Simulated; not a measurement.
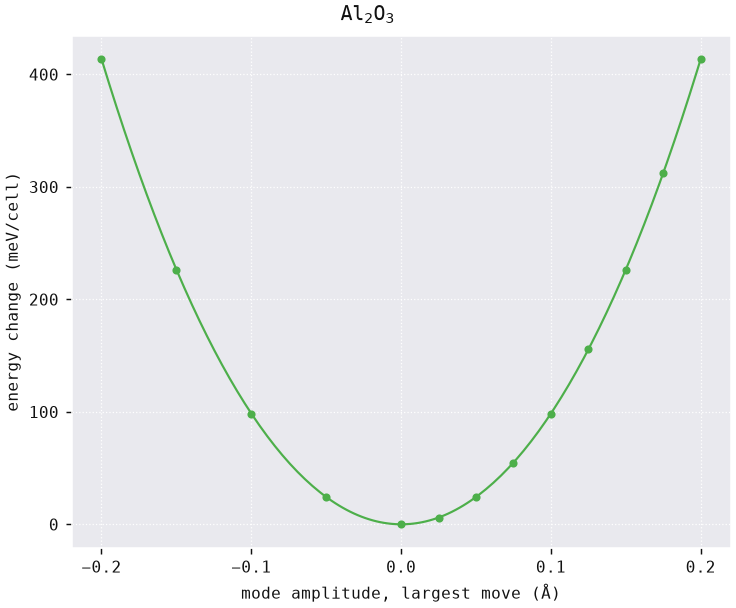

Plotted: energy change against mode amplitude for Al₂O₃, space group R3m (No. 160).

Structure:
```
CELL_PARAMETERS angstrom
-2.98821 0.00000 0.00000
0.00000 5.17573 0.00000
1.49411 -0.86262 -5.71797
ATOMIC_POSITIONS crystal
Al 0.78947 0.59649 0.57894
Al 0.28947 0.09649 0.57894
Al 0.54001 0.84667 0.08002
Al 0.04001 0.34667 0.08002
O 0.54221 0.51407 0.08442
O 0.04221 0.01407 0.08442
O 0.37316 0.79105 0.74633
O 0.87316 0.29105 0.74633
O 0.70965 0.90322 0.41930
O 0.20965 0.40322 0.41930
```

Displacement pattern for amplitude 1 (x, y, z for each atom, in the order of the cell):
| atom | x | y | z |
| --- | --- | --- | --- |
| Al1 | −0.13 | 0.00 | 0.00 |
| Al2 | 0.13 | 0.00 | 0.00 |
| Al3 | 0.98 | 0.00 | 0.00 |
| Al4 | −0.98 | 0.00 | 0.00 |
| O5 | −1.00 | 0.00 | 0.00 |
| O6 | 1.00 | 0.00 | 0.00 |
| O7 | 0.76 | 0.00 | 0.00 |
| O8 | −0.76 | 0.00 | 0.00 |
| O9 | 0.79 | 0.00 | 0.00 |
| O10 | −0.79 | 0.00 | 0.00 |

Method: a normal mode of the cell frozen into a crystal at growing amplitude, by plane-wave density functional theory with PAW datasets, free energies less that of the undisturbed cell; scalar-relativistic. Level: LDA, no spin polarisation.

```json
{"setting": "wave cutoff", "value": "420 eV"}
{"setting": "k mesh", "value": "8×6×8"}
{"setting": "occupations", "value": "Gaussian"}
{"setting": "smearing width", "value": "0.05 eV"}
{"setting": "k shift", "value": "(0, 0, 0) (mesh steps)"}
{"setting": "start", "value": "relaxed"}
```

The points at mode amplitude −0.15, −0.05, 0.1 and 0.2 follow from computed ones by symmetry.

### Is the starting structure at a minimum along this coordinate?

Yes: the energy rises on both sides of the starting structure, which is therefore a minimum along this path.

### What does the calculation give for the harmonic force constant k (E = k x²/2 near the start)?

19.3 eV/Å².

The computed values:

```
mode amplitude, largest move (Å)  energy change (meV/cell)
                          -0.200                     413.7
                          -0.150                     226.5
                          -0.100                      98.5
                          -0.050                      24.3
                           0.000                       0.0
                           0.025                       6.0
                           0.050                      24.3
                           0.075                      54.9
                           0.100                      98.5
                           0.125                     155.5
                           0.150                     226.5
                           0.175                     312.4
                           0.200                     413.7
```

Time and hardware: 9 of the runs behind this (LDA single point; inputs of 10 atoms) needed 6.3 to 10 s of wall time each (median 8.9 s), on 2 threads of virtual AMD Turin (Zen 5). Launch command: `dft run input.yaml --threads 2 --pin off --max-ram 5120MiB --backend cpu --events-out ev --progress --plain --runs-dir out`. The hosts were shared, and the program was a development build.
